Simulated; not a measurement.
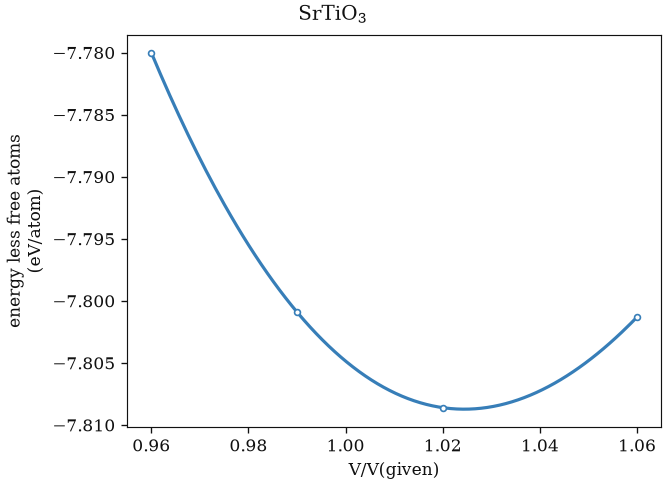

The picture above shows the energy less free atoms against V/V(given) for SrTiO₃, space group Pm-3m (No. 221).

Starting cell:
```
Sr Ti O
1.0
     3.90500    0.00000    0.00000
     0.00000    3.90500    0.00000
     0.00000    0.00000    3.90500
Sr Ti O
1 1 3
Direct
  0.00000 0.00000 0.00000
  0.50000 0.50000 0.50000
  0.00000 0.50000 0.50000
  0.50000 0.00000 0.50000
  0.50000 0.50000 0.00000
```

How it was computed, with an electronic-structure code: periodic Kohn-Sham DFT of a crystal at fixed atoms, scaled to the stated factor times the given cell, energy less spherical unpolarised free atoms. Level: PBE.

- method: all-electron LAPW
- relativity: scalar
- k mesh: 7×7×7
- occupations: Fermi–Dirac
- smearing width: 0.05 eV
- basis error target: 1 (meV/atom)
- nucleus: Gaussian

V(given) is 11.91 Å³/atom.

Where is the energy less free atoms lowest, and are there other minima?

The lowest computed point is at V/V(given) 1.02 (−7.8086 eV/atom), and no other minimum shows.

The computed values:

| V/V(given) | energy less free atoms (eV/atom) |
| --- | --- |
| 0.96 | −7.7800 |
| 0.99 | −7.8009 |
| 1.02 | −7.8086 |
| 1.06 | −7.8013 |

Time and hardware: 4 timed runs behind this (inputs of 5 atoms) took 17 to 20 s of wall time each, on 2 threads of Intel Xeon Platinum 8488C (Sapphire Rapids). Launch command: `dft run input.yaml --threads 2 --pin off --max-ram 6144MiB --backend cpu --events-out ev --progress --plain --runs-dir out`. The hosts were shared with other jobs. The program was a development build.
